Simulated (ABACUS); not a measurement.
## AgI: 7 runs along one coordinate

System: AgI (2 atoms in the cell).
Method: Kohn-Sham DFT of a periodic cell, PBE, PseudoDojo NC SR 0.4.1 PBE standard, no spin polarisation (ABACUS 3.10.1).

The 7 runs differ only in the geometry, by an even scaling of the cell at fixed fractional positions. The structure derives from an entry of the Crystallography Open Database.

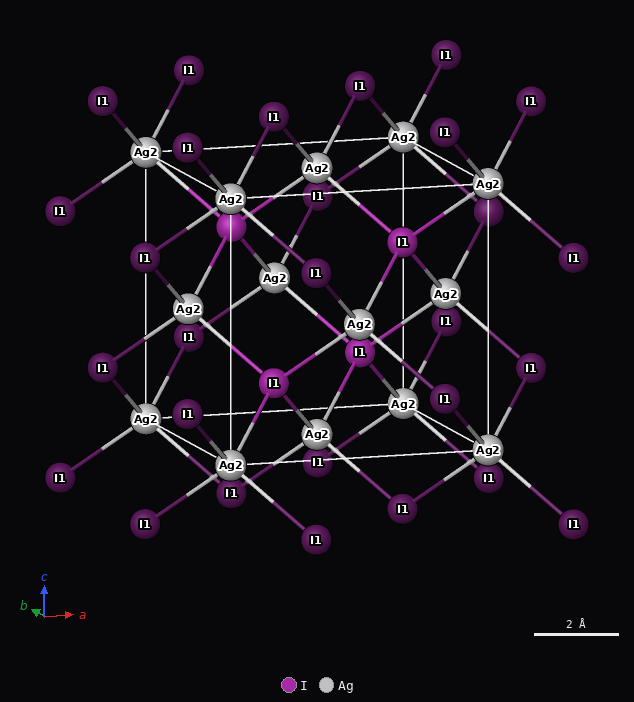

Figure 1. The structure of run 4 (ball-and-stick view of the cell 4 times as large as that of the calculation, set on its symmetry axes, seen slightly off an axis; neighbours outside the cell are drawn fainter; atoms are numbered from 1 in the order of the input).

## The input of run 4
```
INPUT_PARAMETERS
suffix              AgI
calculation         scf
basis_type          pw
pseudo_dir          ./
symmetry            1
dft_functional      pbe
ecutwfc             82
pseudo_rcut         10
nspin               1
nbands              17
ks_solver           dav
smearing_method     fd
smearing_sigma      0.00367493
scf_thr             1e-08
scf_nmax            100
mixing_type         broyden
mixing_beta         0.7
cal_force           1
cal_stress          1
kpar                4
```

## File STRU of run 4
```
ATOMIC_SPECIES
I 126.9045 I.upf
Ag 107.8682 Ag.upf

LATTICE_CONSTANT
1.8897261246

LATTICE_VECTORS
0.0000000000 3.2365000000 3.2365000000
3.2365000000 0.0000000000 3.2365000000
3.2365000000 3.2365000000 0.0000000000

ATOMIC_POSITIONS
Direct

I
0.0
1
0.7500000000 0.7500000000 0.7500000000 1 1 1

Ag
0.0
1
0.0000000000 0.0000000000 0.0000000000 1 1 1
```

## File KPT of run 4
```
K_POINTS
0
Gamma
7 7 7 0 0 0
```

Command:
```bash
OMP_NUM_THREADS=1 mpirun -np 4 abacus > log
```

Run 5 differs from it as follows:
```diff
-0.0000000000 3.2365000000 3.2365000000
-3.2365000000 0.0000000000 3.2365000000
-3.2365000000 3.2365000000 0.0000000000
+0.0000000000 3.2579343995 3.2579343995
+3.2579343995 0.0000000000 3.2579343995
+3.2579343995 3.2579343995 0.0000000000
```

## Results, with one run withheld

```tsv
run	volume per atom (Å³)	free energy per atom, from the lowest run given (meV)	pressure (GPa)	gap on the mesh (eV)
1	31.868	62.03	5.00	1.34
2	32.546	42.86	3.98	1.34
3	33.224	27.81	3.07	1.34
4	33.902	16.38	2.26	1.34
5	34.580	?	?	?
6	35.258	2.82	0.92	1.34
7	35.936	0.00	0.36	1.34
```

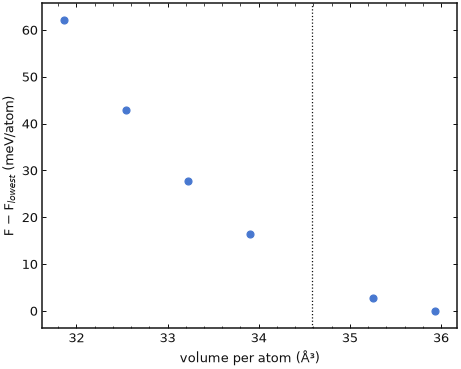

Figure 2. Free energy per atom of the runs given; the dotted line marks run 5.

Estimate the energy of run 5 from the others.

A cubic polynomial in V^(−2/3) (the Birch–Murnaghan form), fitted to the 6 runs given, misses them by at most 0.01 meV per atom. With x = V^(−2/3) − 0.09577 Å⁻², it reads F = 18.79 + 8204.7 x + 8.9824e+05 x² + 6.6526e+06 x³ (meV per atom). At run 5 it gives 8.17 meV per atom, and the run itself gives 8.18. The slope of the fit gives a pressure −dF/dV of 1.59 GPa there, and the run prints 1.55 GPa. The fit has no minimum inside this range.

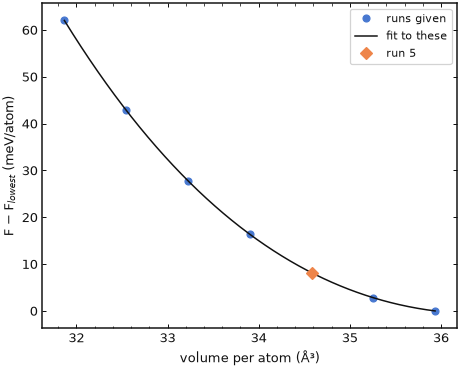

Figure 3. The fit and the withheld run.

## Some lines of the output (run 5)
```
[...]
                          Volume (Bohr^3) = 466.717
                             Volume (A^3) = 69.1602
 E_Fermi        0.4607982757         6.2694821779
 E_Fermi        0.4483034374         6.0994811814
 E_Fermi        0.4554894228         6.1972515285
 E_Fermi        0.4558040126         6.2015317430
 E_Fermi        0.4560981209         6.2055332912
 E_Fermi        0.4563801143         6.2093700088
 E_KS(sigma->0) -335.9507215976      -4570.8440609392
 E_Fermi        0.4564208463         6.2099241960
 final etot is -4570.844061 eV
 EFERMI = 6.209924196 eV
 TOTAL-PRESSURE: 15.507135 KBAR
 !FINAL_ETOT_IS -4570.8440609526560365 eV
```

Cost: 7 timed runs behind this (PBE equation of state; inputs of 2 atoms) took 7.5 to 10 s of wall time each (median 7.6 s), on 4 MPI ranks of Intel Xeon Platinum 8488C (Sapphire Rapids). The hosts were shared, so the times are rough.
